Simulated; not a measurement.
Run report: AlInAs2, geometry relaxation (part 1 of 2)

- system: AlInAs2 (4 atoms in the cell)
- method: DFT PBEsol, scalar-relativistic, plane waves, PAW, no spin polarisation

The structure was made by swapping elements on the sites of another compound; it need not be a known phase. It belongs to a series of runs on one base structure; here: Ga -> In on all its sites, cell and atoms relaxed. Figures and captions count atoms from 1; the log counts them from 0 in places.

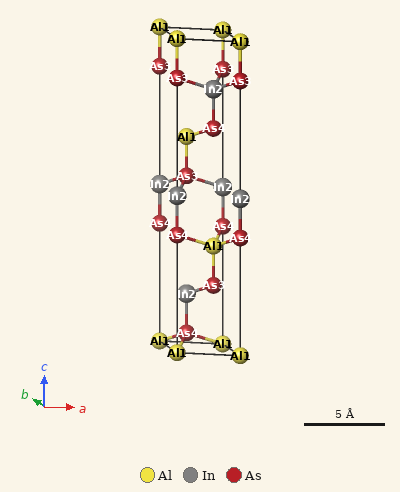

*The starting structure (ball-and-stick view of the cell 3 times as large as that of the calculation, set on its symmetry axes, seen slightly off an axis; atoms are numbered from 1 in the order of the input). An atom can appear more than once, as a periodic image.*

Near neighbours in the periodic cell (some may lie outside the picture): Al has 4 As at 2.52 to 2.53 Å; In has 4 As at 2.52 Å; As has 1 Al at 2.53 Å and 3 In at 2.52 Å; As has 3 Al at 2.52 Å and 1 In at 2.52 Å.

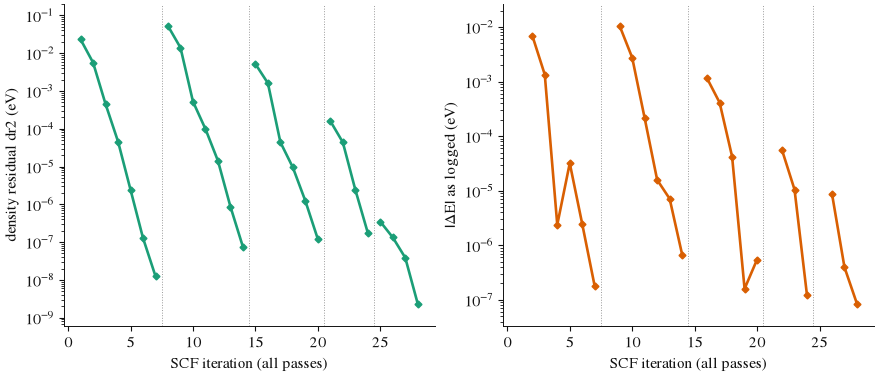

*Convergence of the self-consistent field: density residual dr2 and size of the energy change against the SCF iteration. The dotted lines part the SCF passes of the relaxation: geometry steps, rejected trials and re-solves on a re-selected basis.*

The 5 passes take 4 to 7 iterations each, 28 in all.

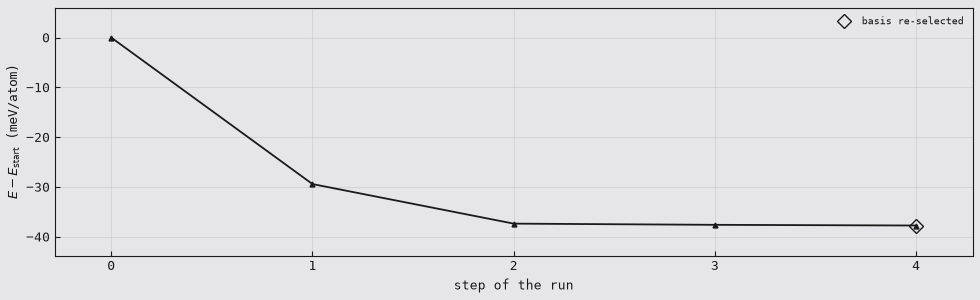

*Progress of the relaxation, step by step (the first geometry is step 0 here and step 1 in the log).*

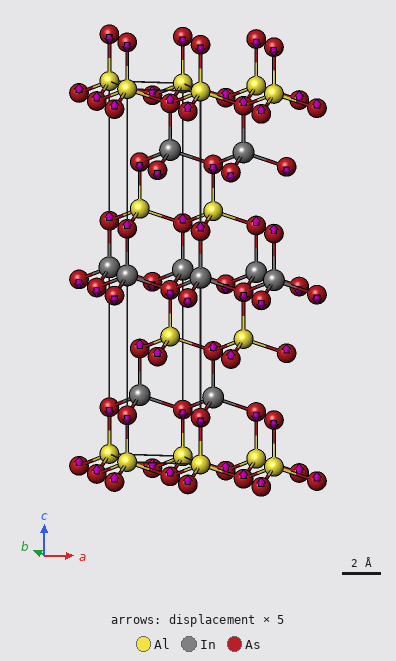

*The starting structure with the displacements (without the part carried along by the change of the cell) as pink arrows, magnified 5 times (ball-and-stick view of the cell 3 times as large as that of the calculation, set on its symmetry axes, repeated 2 × 1 × 1, with bonded neighbours outside it, seen slightly off an axis).*

As3 moves most relative to the cell: 0.11 Å. By element the largest moves are As 0.11 Å, In 0.01 Å, Al 0.01 Å. The drawn cell changes as follows: a = b 4.119 → 4.156 Å (+0.9 %), c 20.172 → 20.361 Å (+0.9 %); the volume changes by +2.8 %. Distances before and after: In2–As4 2.521 → 2.635 Å, Al1–As3 2.526 → 2.447 Å, In2–As3 2.523 → 2.588 Å, Al1–As4 2.520 → 2.509 Å. Among the angles that change: In2–As3–In2 109.4° → 106.8°, As3–In2–As3 109.4° → 106.8°, Al1–As3–In2 109.5° → 112.0°. The space group stays R3m (No. 160). After 3 geometry steps the energy has fallen by 37.6 meV per atom. The largest force component goes from 1.3 to 0.021 eV/Å. The pressure goes from 2.56 to 0.00 GPa. A last SCF at the same geometry on a re-selected plane-wave basis shifts the energy by −0.1 meV per atom. (Atoms are counted from 1 in the order of the input.)

These pictures come from the run below.

**Input file**
```yaml
crystal:
  lattice:
    - [2.0592770137, 1.1889241382, 6.7239186801]
    - [-2.0592770137, 1.1889241382, 6.7239186801]
    - [0.0, -2.3778482764, 6.7239186801]
  atoms:
    - { symbol: Al, position: [0.9997717125, 0.9997717125, 0.9997717125] }
    - { symbol: In, position: [0.5001340216, 0.5001340216, 0.5001340216] }
    - { symbol: As, position: [0.1250009007, 0.1250009007, 0.1250009007] }
    - { symbol: As, position: [0.6250943652, 0.6250943652, 0.6250943652] }
basis:
  ecutwfc: 420
kpoints:
  mp_grid: { grid: [6, 6, 6] }
hamiltonian:
  xc: pbesol
scf:
  occupations: { method: gaussian, width: 0.1 }
output:
  forces: true
  stress: true
  eigenvalues: true
relax:
  adjacent_minimum: "off"
  f_tol: 0.05
  max_steps: 60
  cell: { stress_tol: 0.5 }
```

Run as:
```bash
dft run input.yaml --threads 1 --pin off --max-ram 2560MiB --backend cpu --events-out ev --progress --plain --runs-dir out
```

**What the program printed**
```
basis.fft_grid_basis auto: the FFT boxes are laid along the combinations [[1, 0, -1], [0, 1, -1], [0, 0, 1]] of the cell's own vectors, 4.119, 4.119 and 7.132 Å long. The dense box has 30×30×48 points. Along the cell's own vectors, as sized, it would have 48×48×48, 2.56 times as many. Of the 6 symmetry operations that the crystal satisfies within crystal.symmetry.tolerance (time reversal apart; of a slab, those that keep its plane) the dense box along the cell's own vectors carries 6, and the one as laid loses 4 of those. basis.fft_grid_basis: typed keeps the cell's own vectors: state it where this run's energies or levels are differenced outside the engine with another run's, or held beside a run that keeps those vectors.
Engine: dft, x86_64-unknown-linux-gnu
Pseudopotentials: kind: paw
Pseudopotential: Al, paw, valence charge 3, recommended cutoff 420 eV (normal), Al.paw
Pseudopotential: In, paw, valence charge 13, recommended cutoff 420 eV (normal), In.paw
Pseudopotential: As, paw, valence charge 15, recommended cutoff 420 eV (normal), As.paw
Functional definition: PBEsol
  exchange = pbesol_x
  correlation = pbesol_c
Crystal: 4 atoms, lattice volume = 98.774 Å³
Basis set: ecut = 420 eV, 1901 PW (Γ), FFT grids on a1−a3, a2−a3, a3, exchange–correlation on 60×60×96 points (8 copies of the dense FFT grid, shifted against one another)
Bands: 28, of which v1, the nominal top of the filled ones, is band 23 counted from 1 (22 counted from 0)
Symmetry: 6 space group operations
Space group: R3m (ITA 160), of the structure as read, at distance tolerance 4.6e-5 Å
k-points: 32 of 216 (time reversal used)
Non-local potential: Al, projectors of the file, l = 0: 2, l = 1: 2, l = 2: 1
Non-local potential: In, projectors of the file, l = 0: 2, l = 1: 2, l = 2: 2, l = 3: 2
Non-local potential: As, projectors of the file, l = 0: 2, l = 1: 2, l = 2: 3, l = 3: 1
PAW form: soft (Blöchl's): semilocal exchange-correlation on the pseudo side does not see the compensation charge
PAW frozen core: Al, regenerated for the run's functional, and the local potential with it (the file was generated under x = pbe(κ = 0.804, μ = 0.2195149727645171), c = pbe(β = 0.06672455060314922))
PAW frozen core: In, regenerated for the run's functional, and the local potential with it (the file was generated under x = pbe(κ = 0.804, μ = 0.2195149727645171), c = pbe(β = 0.06672455060314922))
PAW frozen core: As, regenerated for the run's functional, and the local potential with it (the file was generated under x = pbe(κ = 0.804, μ = 0.2195149727645171), c = pbe(β = 0.06672455060314922))
PAW one-centre angular grid: Al, 110 points (default); XC on 64 Gauss nodes
PAW one-centre angular grid: In, 590 points (default); XC on 64 Gauss nodes
PAW one-centre angular grid: As, 590 points (default); XC on 64 Gauss nodes
Initial density: superposition of atomic densities (neutral atoms: chi_scale 0, normalization atom), corrected by the library's trained network
Initial wavefunctions: pseudopotential atomic-orbital guess
Functional: x = pbesol(κ = 0.804, μ = 0.12345679012345678), c = pbesol(β = 0.046)
SCF iter   1: F=—  HF=-15677.022832 eV  |F-HF|=—  |Δ(HF+E_count)|=         —  Δρ=3.66e-3  dr2=2.32e-2  ethr=1.77e-3  ⟨swp⟩=6.3  Hψ=4094  notcnv=0
preconditioner: auto → Resta (q_TF=auto, 2.402 Å⁻¹)  ε∞=3.4  [insulator: Δε(μ)=0.741 eV  Ē_g=12.199 eV  σ=0.100 eV  W_gap=1.00  n_scr=28 (ndim 8)  ℏωp=19.1 eV  f_vac=0.040  D(μ)=0.00/eV (n_scr^D=0)  ε∞_Penn≈3.4]
SCF iter   2: F=—  HF=-15677.015873 eV  |F-HF|=—  |Δ(HF+E_count)|=   6.96e-3  Δρ=1.72e-3  dr2=5.64e-3  ethr=5.04e-5  ⟨swp⟩=2.0  Hψ=1430  notcnv=0
SCF iter   3: F=—  HF=-15677.014529 eV  |F-HF|=—  |Δ(HF+E_count)|=   1.34e-3  Δρ=4.69e-4  dr2=4.51e-4  ethr=1.23e-5  ⟨swp⟩=2.1  Hψ=1086  notcnv=0  defer=1
SCF iter   4: F=—  HF=-15677.014527 eV  |F-HF|=—  |Δ(HF+E_count)|=   2.38e-6  Δρ=1.82e-4  dr2=4.59e-5  ethr=9.81e-7  ⟨swp⟩=2.0  Hψ=1537  notcnv=0  defer=1
SCF iter   5: F=—  HF=-15677.014559 eV  |F-HF|=—  |Δ(HF+E_count)|=   3.19e-5  Δρ=4.63e-5  dr2=2.43e-6  ethr=9.99e-8  ⟨swp⟩=2.0  Hψ=1608  notcnv=0  defer=1
SCF iter   6: F=—  HF=-15677.014561 eV  |F-HF|=—  |Δ(HF+E_count)|=   2.45e-6  Δρ=1.14e-5  dr2=1.28e-7  ethr=5.29e-9  ⟨swp⟩=2.0  Hψ=1566  notcnv=0  defer=1
SCF iter   7: F=-15677.014561 eV  HF=-15677.014561 eV  |F-HF|=3.29e-8  |Δ(HF+E_count)|=   1.77e-7  Δρ=3.00e-6  dr2=1.25e-8  ethr=2.17e-10  ⟨swp⟩=8.3  Hψ=3992  notcnv=0
SCF 1 converged in 7 iterations: F = -15677.014561 eV  dr2 = 1.25e-8
  greatest PAW one-centre occupation: 0.999 electrons in one spin orbital (limit 2), on the As atom at site 2 (counted from 0), in its partial waves of l = 2
relax step   1: F+E_penalty+E_count = -15677.01456127 eV  Δ(F+E_penalty+E_count) = +0.000e0 eV  max|allowed force component| = 1.288e0 eV/Å  Δτ_max = 0.0000 Å  P = +2.561 GPa  Ω = 98.774 Å³  (7 SCF iters, dr2 threshold 1.00e-7 eV, accepted)
Crystal: 4 atoms, lattice volume = 102.988 Å³
Basis set: ecut = 420 eV, 1973 PW (Γ), FFT grids on a1−a3, a2−a3, a3, exchange–correlation on 60×60×96 points (8 copies of the dense FFT grid, shifted against one another)
Initial density: handed on by an earlier stage of this run
Initial wavefunctions: those handed on with the density
iter 1 solved again at ethr=1.13e-4 eV; its pass at ethr=3.10e-3 eV (dr2=5.22e-2 eV) is discarded
SCF iter   1: F=—  HF=-15677.145587 eV  |F-HF|=—  |Δ(HF+E_count)|=         —  Δρ=6.99e-3  dr2=5.24e-2  ethr=1.13e-4  ⟨swp⟩=1.0  Hψ=5434  notcnv=0
preconditioner: auto → Resta (q_TF=auto, 2.385 Å⁻¹)  ε∞=3.4  [insulator: Δε(μ)=0.419 eV  Ē_g=11.945 eV  σ=0.100 eV  W_gap=1.00  n_scr=28 (ndim 8)  ℏωp=18.7 eV  f_vac=0.045  D(μ)=0.00/eV (n_scr^D=0)  ε∞_Penn≈3.4]
SCF iter   2: F=—  HF=-15677.135203 eV  |F-HF|=—  |Δ(HF+E_count)|=   1.04e-2  Δρ=3.80e-3  dr2=1.40e-2  ethr=1.13e-4  ⟨swp⟩=1.9  Hψ=945  notcnv=0
SCF iter   3: F=—  HF=-15677.132458 eV  |F-HF|=—  |Δ(HF+E_count)|=   2.74e-3  Δρ=5.54e-4  dr2=5.25e-4  ethr=3.05e-5  ⟨swp⟩=2.1  Hψ=1551  notcnv=0
SCF iter   4: F=—  HF=-15677.132245 eV  |F-HF|=—  |Δ(HF+E_count)|=   2.13e-4  Δρ=2.48e-4  dr2=9.85e-5  ethr=1.14e-6  ⟨swp⟩=2.0  Hψ=1629  notcnv=0
SCF iter   5: F=—  HF=-15677.132229 eV  |F-HF|=—  |Δ(HF+E_count)|=   1.58e-5  Δρ=8.44e-5  dr2=1.42e-5  ethr=2.14e-7  ⟨swp⟩=2.0  Hψ=1616  notcnv=0
SCF iter   6: F=—  HF=-15677.132237 eV  |F-HF|=—  |Δ(HF+E_count)|=   7.13e-6  Δρ=2.38e-5  dr2=8.68e-7  ethr=3.09e-8  ⟨swp⟩=2.3  Hψ=1209  notcnv=0
SCF iter   7: F=-15677.132237 eV  HF=-15677.132237 eV  |F-HF|=1.19e-7  |Δ(HF+E_count)|=   6.77e-7  Δρ=8.03e-6  dr2=7.49e-8  ethr=8.70e-10  ⟨swp⟩=6.3  Hψ=3905  notcnv=0
SCF 2 converged in 7 iterations: F = -15677.132237 eV  dr2 = 7.49e-8
relax step   2: F+E_penalty+E_count = -15677.13223706 eV  Δ(F+E_penalty+E_count) = -1.177e-1 eV  max|allowed force component| = 5.476e-1 eV/Å  Δτ_max = 0.1548 Å  P = -1.025 GPa  Ω = 102.988 Å³  energy of the carried Pulay correction = -7.879e-4 eV  (7 SCF iters, dr2 threshold 4.00e-7 eV, accepted)
Crystal: 4 atoms, lattice volume = 101.876 Å³
Basis set: ecut = 420 eV, 1967 PW (Γ), FFT grids on a1−a3, a2−a3, a3, exchange–correlation on 60×60×96 points (8 copies of the dense FFT grid, shifted against one another)
iter 1 solved again at ethr=1.15e-5 eV; its pass at ethr=3.10e-3 eV (dr2=5.27e-3 eV) is discarded
```

Cost: a run of the PBEsol cell relaxation behind this (4 atoms in its input) took 46 s of wall time on one thread of Intel Xeon at 2.7 GHz, with a peak memory of 0.42 GiB. The host was shared, and the program was a development build.
